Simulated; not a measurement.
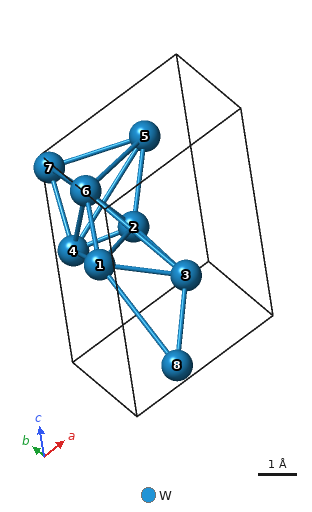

A crystal of W (set up in P1), before the relaxation. The picture is a ball-and-stick view of the cell of the calculation, reduced to other axes, seen slightly off an axis. Lengths and directions refer to the drawn axes.

Case: all atoms moved at random, sigma 0.4 Å for each component; relaxed back.

All numbers below come from DFT PBE, scalar-relativistic, plane waves, PAW.

The input:
```yaml
crystal:
  lattice:
    - [0.0, 4.0370062299, -4.0370062299]
    - [4.0370062299, 4.0370062299, 0.0]
    - [4.0370062299, 0.0, -4.0370062299]
  atoms:
    - { symbol: W, position: [0.328582217, 0.0088575137, 0.6325046206] }
    - { symbol: W, position: [0.5848603, 0.4533881173, 0.574294796] }
    - { symbol: W, position: [0.0811285697, 0.0037730217, 0.4168481491] }
    - { symbol: W, position: [-0.1186773005, 0.5094652196, 0.5332127474] }
    - { symbol: W, position: [0.6136827467, -0.0952919635, -0.0827003053] }
    - { symbol: W, position: [0.4723329181, 0.5282073968, -0.0674004943] }
    - { symbol: W, position: [-0.0122948577, 0.0478715388, -0.0770995743] }
    - { symbol: W, position: [0.0503854066, 0.5437291557, 0.0703400608] }
basis:
  ecutwfc: 420
kpoints:
  mp_grid: { grid: [8, 8, 8] }
hamiltonian:
  xc: pbe
scf:
  occupations: { method: gaussian, width: 0.15 }
output:
  forces: true
  stress: true
  eigenvalues: true
relax:
  adjacent_minimum: "off"
  f_tol: 0.01
  max_steps: 80
  cell: { stress_tol: 0.1 }
```

Run as
```bash
dft run input.yaml --threads 2 --pin off --max-ram 5120MiB --backend cpu --events-out ev --progress --plain --runs-dir out
```

Where does the relaxation end?

The largest moves relative to the cell, 0.82 Å, are those of W1 and W8. W1 goes roughly along [−1 3 −3]. The drawn cell changes as follows: a 5.709 → 5.923 Å (+3.7 %), b 5.709 → 5.390 Å (−5.6 %), c 5.709 → 6.028 Å (+5.6 %), α 60.0° → 63.4°, β 60.0° → 52.4°, γ 60.0° → 62.9°; the volume changes by +0.2 %. Near-neighbour distances that change, for instance: W1–W8 3.071 → 4.684 Å, W1–W7 1.815 → 3.014 Å, W1–W5 3.807 → 2.723 Å, W2–W7 4.383 → 3.325 Å. Near contacts open: W1–W8 (3.07 → 4.68 Å). The space group (tolerance 0.01 Å) goes from P1 (No. 1) to Fddd (No. 70). The energy falls by 4252 meV per atom in 11 accepted moves (13 points after the start). The largest force component goes from 39 to 0.0012 eV/Å. Pressure: 118.07 GPa at the start and 0.01 GPa at the end. The SCF was repeated twice at an unchanged geometry on a basis and grid sized afresh for the cell, which shifted the energy by 1.0 meV per atom at most.

After the run, drawn alike:

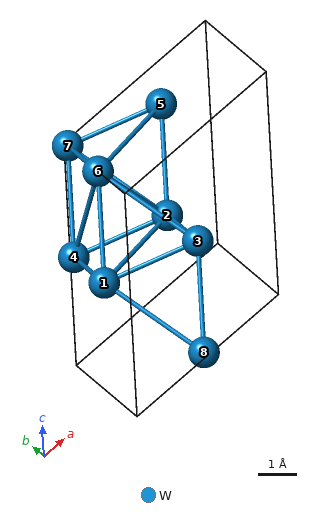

Cost: the PBE cell relaxation behind this (8 atoms in its input) took 7.5 min on 2 threads of AMD EPYC 9R45 (Zen 5), with a peak memory of 1.8 GiB. The host was shared with other jobs. The program was a development build.
